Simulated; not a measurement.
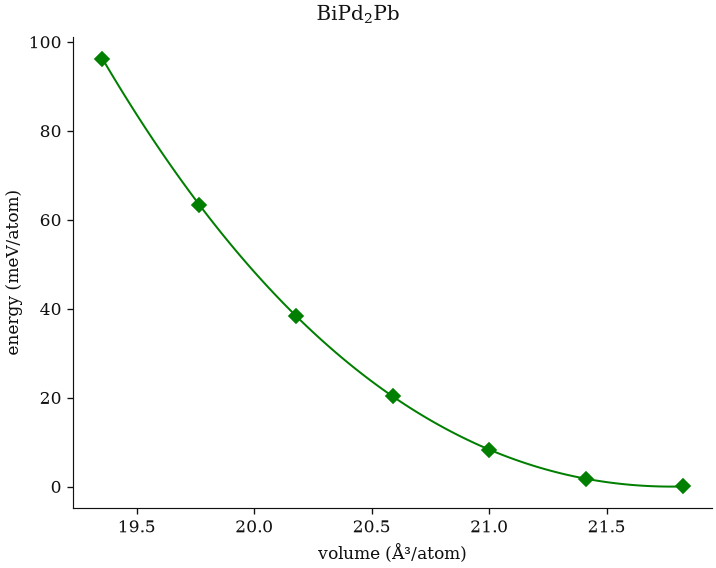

Caption: Energy against volume for BiPd₂Pb, space group Cm (No. 8).

A third-order Birch–Murnaghan fit gives V0 = 21.78 Å³/atom, B0 = 89.2 GPa and B′ = 5.3. The energy falls from 96.21 meV/atom at volume 19.35 Å³/atom to 0.03 meV/atom at 21.82 Å³/atom.

How it was computed, with an electronic-structure code: plane-wave DFT, no spin polarisation; energies at scaled volumes of the given cell, shape and fractions fixed, counted from the fit's minimum, third-order Birch-Murnaghan fit. Level: PBE.

- k mesh: 5×5×5
- occupations: Fermi–Dirac
- smearing width: 0.05 eV
- potentials: built-in PAW
- wave cutoff: 420 eV
- density cutoff: 1680 eV

Cell as given: a = 5.628 Å, b = 5.628 Å, c = 5.575 Å, α = 101.51°, β = 101.51°, γ = 100.86°; 8 atoms.

Note: the fit and the printed pressures may not fully agree, or the minimum may lie near the end of the range; spin-orbit coupling left out, heavy elements; the atomic fractions, and in a volume scan the shape, are frozen while scaling, which makes layered, chain and framework solids too stiff.

Time and hardware: the PBE equation of state behind this (8 atoms in its input) took 1.7 min on 4 threads of Arm Neoverse V1. The host was shared, so the time is rough. The program was a development build.
